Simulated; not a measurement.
## Single-point calculation of RbCl

RbCl (2 atoms in the cell), computed with DFT PBE, scalar-relativistic, plane waves, PAW, no spin polarisation.

The structure derives from a Materials Project entry. It belongs to a series of runs on one base structure; here: input drawn at random. Figures and captions count atoms from 1; the log counts them from 0 in places.

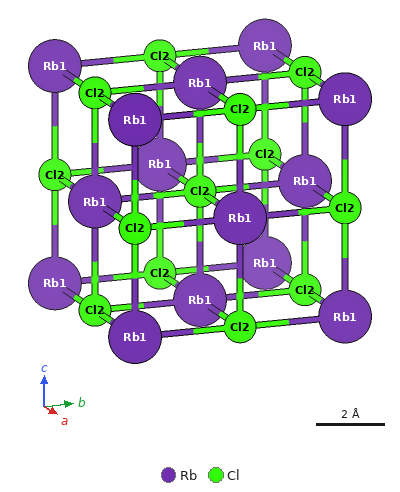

Figure 1. The input geometry (ball-and-stick view of the cell 4 times as large as that of the calculation, set on its symmetry axes, seen slightly off an axis; atoms are numbered from 1 in the order of the input).

Input file
```yaml
crystal:
  lattice:
    - [0.0, 3.308707329, 3.308707329]
    - [3.308707329, 0.0, 3.308707329]
    - [3.308707329, 3.308707329, 0.0]
  atoms:
    - { symbol: Rb, position: [0.0, 0.0, 0.0] }
    - { symbol: Cl, position: [0.5, 0.5, 0.5] }
basis:
  ecutwfc: "48 Ry"
kpoints:
  mp_grid: { grid: [4, 4, 4] }
hamiltonian:
  xc: pbe
scf:
  occupations: { method: gaussian, width: 0.1 }
  max_iter: 30
  convergence: { dr2_threshold: "1e-8 eV" }
output:
  forces: true
  stress: true
  eigenvalues: true
```

Machine: 1 thread of an x86-64 CPU, shared host.

Command:
```bash
dft run input.yaml --threads 1 --pin off --max-ram 1331MiB --backend cpu --events-out ev --progress --plain --runs-dir out
```

Output
```
Warning: output.stress: scf.convergence.dr2_threshold = 1e-8 eV is looser than the 2e-10 eV advised for a printed stress (1e-10 eV for each atom of the cell: 2). What an SCF threshold leaves in a stress goes as its square root, and in the free energy as the threshold itself, and one threshold admits the most on a small cell: of the crystals measured, under no hybrid functional and no lock of the moments, on runs that ended without the residual-converged pass, on stresses that held no estimate of that error, the worst erred by over 100 MPa in a component at 1e-7 eV an atom and by under 5 at 1e-10. Set scf.convergence.dr2_threshold to 2e-10 eV or tighter. The threshold is an SCF's pass mark: one that does not reach it within its budget of iterations ends unconverged, or closes short of it on a stop that the run arms, and scf.convergence.dr2_threshold's page says what that costs each kind of run
Engine: dft, x86_64-unknown-linux-gnu
Pseudopotentials: kind: paw
Pseudopotential: Rb, paw, valence charge 9, recommended cutoff 420 eV (normal), Rb.paw
Pseudopotential: Cl, paw, valence charge 7, recommended cutoff 420 eV (normal), Cl.paw
Functional definition: PBE
  parameter kappa = 0.804
  parameter beta = 0.06672455060314922
  exchange = pbe_x(kappa = kappa, mu = beta*pi^2/3)
  correlation = pbe_c(beta = beta)
Crystal: 2 atoms, lattice volume = 72.444 Å³
Basis set: ecut = 653.073269903712 eV, 2733 PW (Γ), exchange–correlation on 80×80×80 points (8 copies of the dense FFT grid, shifted against one another)
Bands: 12, of which v1, the nominal top of the filled ones, is band 8 counted from 1 (7 counted from 0)
Symmetry: 48 space group operations
Space group: Fm-3m (ITA 225), of the structure as read, at distance tolerance 4.2e-5 Å
k-points: 8 of 64
Non-local potential: Rb, projectors of the file, l = 0: 3, l = 1: 2, l = 2: 2
Non-local potential: Cl, projectors of the file, l = 0: 2, l = 1: 2, l = 2: 2
PAW form: soft (Blöchl's): semilocal exchange-correlation on the pseudo side does not see the compensation charge
PAW one-centre angular grid: Rb, 110 points (default); XC on 64 Gauss nodes
PAW one-centre angular grid: Cl, 110 points (default); XC on 64 Gauss nodes
Initial density: superposition of atomic densities (neutral atoms: chi_scale 0, normalization atom), corrected by the library's trained network
Initial wavefunctions: pseudopotential atomic-orbital guess
Functional: x = pbe(κ = 0.804, μ = 0.2195149727645171), c = pbe(β = 0.06672455060314922)
SCF iter   1: F=—  HF=-4350.760052 eV  |F-HF|=—  |Δ(HF+E_count)|=         —  Δρ=1.96e-4  dr2=2.76e-5  ethr=1.77e-3  ⟨swp⟩=8.0  Hψ=672  notcnv=0
preconditioner: auto → none  [insulator: Δε(μ)=4.945 eV  Ē_g=13.753 eV  σ=0.100 eV  W_gap=1.00  n_scr=14 (ndim 8)  ℏωp=16.3 eV  f_vac=0.103  D(μ)=0.00/eV (n_scr^D=0)  ε∞_Penn≈2.4]
SCF iter   2: F=—  HF=-4350.760411 eV  |F-HF|=—  |Δ(HF+E_count)|=   3.59e-4  Δρ=1.18e-4  dr2=1.65e-5  ethr=1.72e-7  ⟨swp⟩=3.4  Hψ=290  notcnv=0
SCF iter   3: F=—  HF=-4350.760437 eV  |F-HF|=—  |Δ(HF+E_count)|=   2.53e-5  Δρ=1.60e-4  dr2=2.92e-5  ethr=1.03e-7  ⟨swp⟩=2.0  Hψ=152  notcnv=0
SCF iter   4: F=—  HF=-4350.760428 eV  |F-HF|=—  |Δ(HF+E_count)|=   8.82e-6  Δρ=3.37e-5  dr2=8.60e-7  ethr=1.03e-7  ⟨swp⟩=2.0  Hψ=152  notcnv=0
SCF iter   5: F=—  HF=-4350.760425 eV  |F-HF|=—  |Δ(HF+E_count)|=   3.17e-6  Δρ=1.95e-6  dr2=2.10e-9  ethr=5.37e-9  ⟨swp⟩=2.1  Hψ=151  notcnv=0
SCF iter   6: F=-4350.760425 eV  HF=-4350.760425 eV  |F-HF|=2.35e-10  |Δ(HF+E_count)|=   2.61e-8  Δρ=8.22e-7  dr2=5.46e-10  ethr=1.32e-11  ⟨swp⟩=3.5  Hψ=442  notcnv=0
SCF 1 converged in 6 iterations: F = -4350.760425 eV  dr2 = 5.46e-10
  greatest PAW one-centre occupation: 0.973 electrons in one spin orbital (limit 2), on the Rb atom at site 0 (counted from 0), in its partial waves of l = 0
```

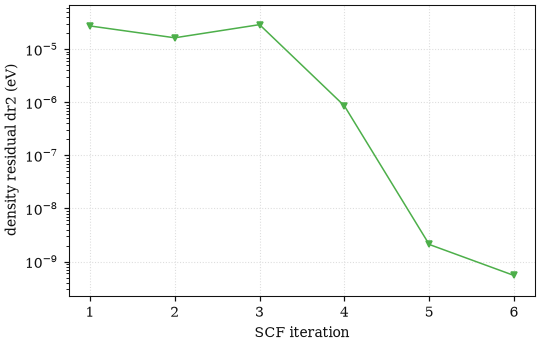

Figure 2. Convergence of the self-consistent field: density residual dr2 against the SCF iteration. The residual falls almost steadily, with no more than small rises.

```
SCF converged after 6 iterations
Free energy (F): -4350.760425 eV
Harris-Foulkes:  -4350.760425 eV  (|F-HF|=2.35e-10)
Internal energy: -4350.760425 eV  (E = F + TS)
E sigma→0 (E₀):  -4350.760425 eV
Fermi energy:    3.369381 eV
--- Per-component energies (eV) ---
  E_band       = -107.865060
  E_kinetic    = 354.856398
  E_local      = -816.220163  (includes V_loc(G=0)·N_el)
  E_nonlocal   = 201.587689
  E_hartree    = 223.090062
  E_xc         = -238.858989
  E_vxc        = -260.386598  (∫ρ·V_xc dr)
  E_paw        = -3277.334862  (= ΣΔE_a)
  E_vpaw       = -33.882182  (= ΣTr[D̂ρ^β])
  E_aug_tail   = 0.000011  (compensation charges beyond the density's cutoff)
  E_ewald      = -797.880570
  E_smearing   = -0.000000  (= −TS)
  E_closure    = -0.000000  (closes the sum)
  Σ components = -4350.760425   (vs F -4350.760425, Δ=0.00e0)
--- Forces (eV/Å), atoms counted from 1 ---
  atom   1  Rb    -0.00000000     0.00000000    -0.00000000
  atom   2  Cl     0.00000000    -0.00000000     0.00000000
  max |Σ_I F_I| component: 6.64e-30 eV/Å
--- Stress (GPa, compression-positive) ---
        0.572461       0.000000       0.000000
       -0.000000       0.572461       0.000000
        0.000000       0.000000       0.572461
  P = ⅓ Tr σ = 0.5725 GPa (5.725 kbar)
--- Band table (eV; the first three rows and the last of 8) ---
  k-point 0: bands = ["-23.0682", "-11.0877", "-7.1142", "-7.1142", "-7.1142", "0.8941", "0.8941", "0.8941", "5.8425", "8.8676", "8.8676", "8.8676"]
  k-point 1: bands = ["-23.0609", "-11.1166", "-7.1203", "-7.1203", "-7.1028", "0.4300", "0.7271", "0.7271", "7.0859", "8.6376", "9.6099", "9.6099"]
  k-point 2: bands = ["-23.0536", "-11.1452", "-7.1262", "-7.1262", "-7.0919", "0.0590", "0.5716", "0.5716", "8.5815", "8.8113", "10.9883", "10.9883"]
  k-point 7: bands = ["-23.0493", "-11.0719", "-7.2825", "-7.2825", "-7.1041", "0.4693", "0.6571", "0.6571", "8.5367", "8.5367", "10.1437", "10.1816"]
```

Key numbers

```json
{"quantity": "outcome", "value": "converged"}
{"quantity": "space group (tolerance 0.01 Å)", "value": "Fm-3m (225)"}
{"quantity": "electrons treated", "value": "16"}
{"quantity": "free energy", "value": "−4350.7604 eV"}
{"quantity": "Fermi energy", "value": "3.369 eV"}
{"quantity": "gap on the k-point mesh", "value": "4.95 eV"}
{"quantity": "pressure", "value": "0.57 GPa"}
{"quantity": "largest force (length of the vector)", "value": "under 0.001 eV/Å"}
{"quantity": "wall time", "value": "2.8 s"}
{"quantity": "peak memory", "value": "0.34 GiB"}
```

Warnings of the run: the SCF threshold is looser than advised for the printed stress.
